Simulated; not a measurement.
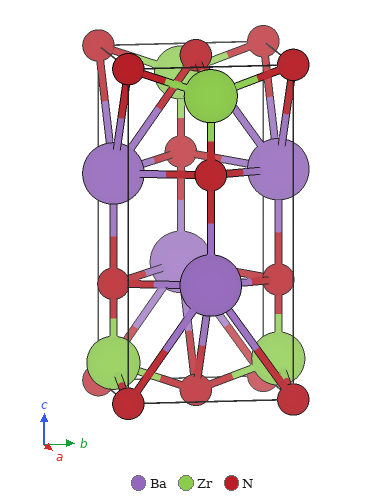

The crystal in a ball-and-stick representation, seen slightly off an axis. The wireframe shows the conventional unit cell.

Cell parameters: a = 4.180 Å, b = 4.180 Å, c = 8.434 Å, α = 90.00°, β = 90.00°, γ = 90.00°.

### Read off the composition.

BaZrN2. The cell holds 2 Ba, 2 Zr, 4 N, counting shared atoms by their share.

### What is the Hermann-Mauguin symbol of the space group?

P4/nmm (No. 129), with Ba on 2c, Zr on 2c, N on 2c and N on 2a.

### Is the bonded network molecular, chain-like, layered or three-dimensional?

With all bonds counted the structure is a three-dimensional framework. Leaving out the bonds to Ba, what remains is ZrN2 layers parallel to (001).

Provenance: a structure listed in the Materials Project. Earlier steps of the study may have refined or changed the cell and positions. It went into a calculation with the program.

Timing: the PBE single point behind this (8 atoms in its input) needed 2.2 s of wall time on one thread of AMD EPYC 9R45 (Zen 5). The host was shared, and the program was a development build.
